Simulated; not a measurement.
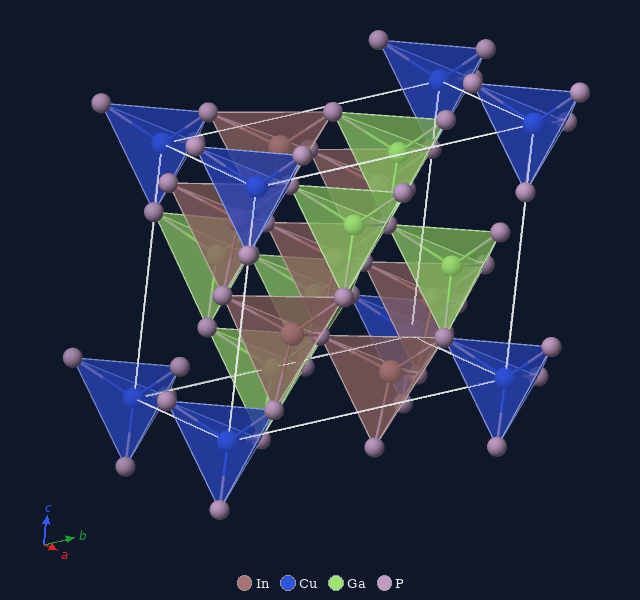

Shown here is a polyhedral view of the crystal, taken slightly off an axis. The lines enclose the simulation cell; boundary atoms appear with their images. Some neighbours outside the box are added.

Cell dimensions are a = 9.08 Å, b = 9.08 Å, c = 9.08 Å, α = 72.36°, β = 72.36°, γ = 72.36°.

Connected in the drawing: Cu–P up to 2.96 Å, Ga–P up to 2.98 Å, In–P up to 3.23 Å (cut-off distances).

The composition is In7Ga6CuP14.

Q: Describe the environment of the Ga atoms.

A: Each Ga has four P in a tetrahedral arrangement at about 2.4 to 2.5 Å.

Q: Give the coordination environment of In.

A: Four P in a distorted tetrahedral arrangement at about 2.5 to 2.6 Å.

Q: How do the bonded atoms link up through the crystal?

A: The bonds build a three-dimensional framework.

Q: What polyhedra appear, and what do they share?

A: The polyhedra are CuP4 tetrahedra, GaP4 tetrahedra and InP4 tetrahedra; they share corners.

The initial geometry was a structure listed in the Materials Project, repeated into a supercell with a point defect put in. The atoms were relaxed in a fixed cell with the program, DFT PBE, scalar-relativistic, plane waves, PAW.

Cost: the PBE relaxation behind this (28 atoms in its input) took 75 s of wall time on 4 threads of AMD EPYC 9R45 (Zen 5), with a peak memory of 2.5 GiB. Command: `dft run input.yaml --threads 4 --pin off --max-ram 10240MiB --backend cpu --events-out ev --progress --plain --runs-dir out`. The host was shared, so the time is rough. The program was a development build.
